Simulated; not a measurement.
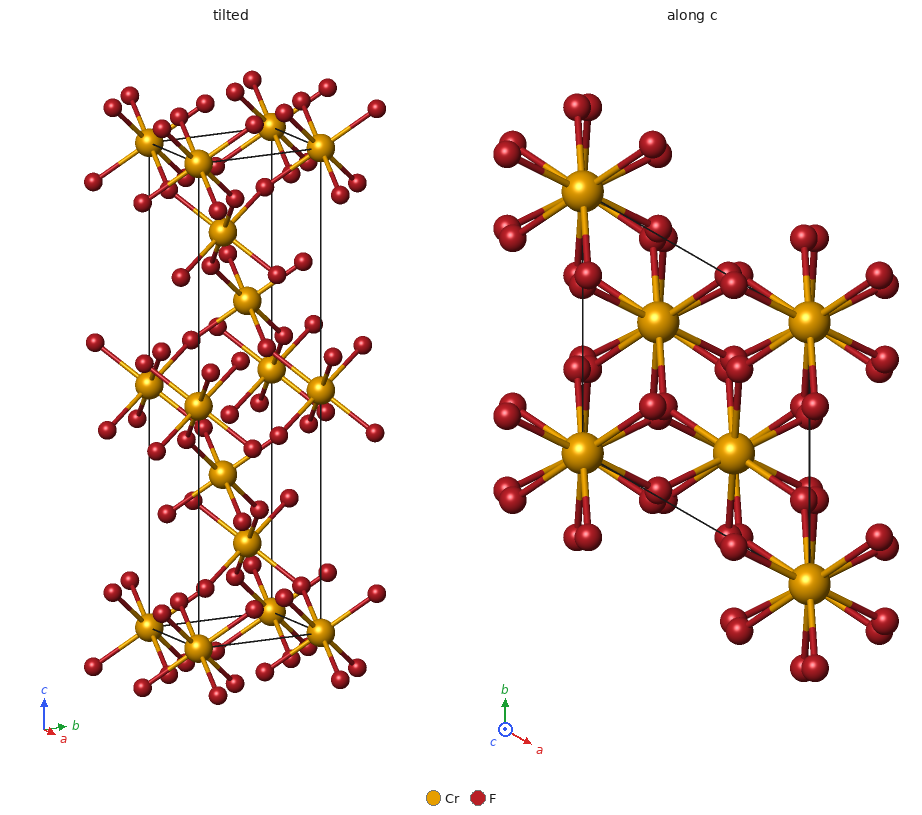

Crystal structure, ball-and-stick style, seen slightly off an axis and along the c axis. The conventional unit cell is drawn as a box. Some neighbours outside the box are added.

CrF3, space group R-3c (No. 167), a = 4.75 Å, b = 4.75 Å, c = 13.12 Å, α = 90.00°, β = 90.00°, γ = 120.00°.

Method used: DFT, PAW plane waves, r2SCAN+U. It ran with a cutoff energy of 500 eV, k-points about 0.32 Å⁻¹ apart, Fermi-Dirac smearing of 0.013 eV, U = 7.52 eV and J = 0.50 eV on Cr d, collinear spins. The state is ferromagnetic, in a cell of 8 atoms.

### Is it conducting or gapped at this level?

An insulator at this level, with a gap of 4.36 eV on the k-mesh (the true edges may lie between mesh points, so the gap can be somewhat smaller).

### Would the cell expand or shrink if it could?

The computed pressure is 18.2 GPa (compressed: it would expand).

About the cell: it is a measured structure from the Crystallography Open Database, scaled to 97.5 % of the listed volume, and it is unrelaxed. It went into a calculation with the program.

At this level of theory the cell isn't at rest (compressed, at 18 GPa and force components up to 0.8 eV/Å), so its distances can differ from those at equilibrium, the more so the softer the solid, and its magnetic state may change on relaxation.

Time and hardware: the run behind this (8 atoms in its input) took 3.9 min of wall time on one thread (processor not recorded). The program was a development build.
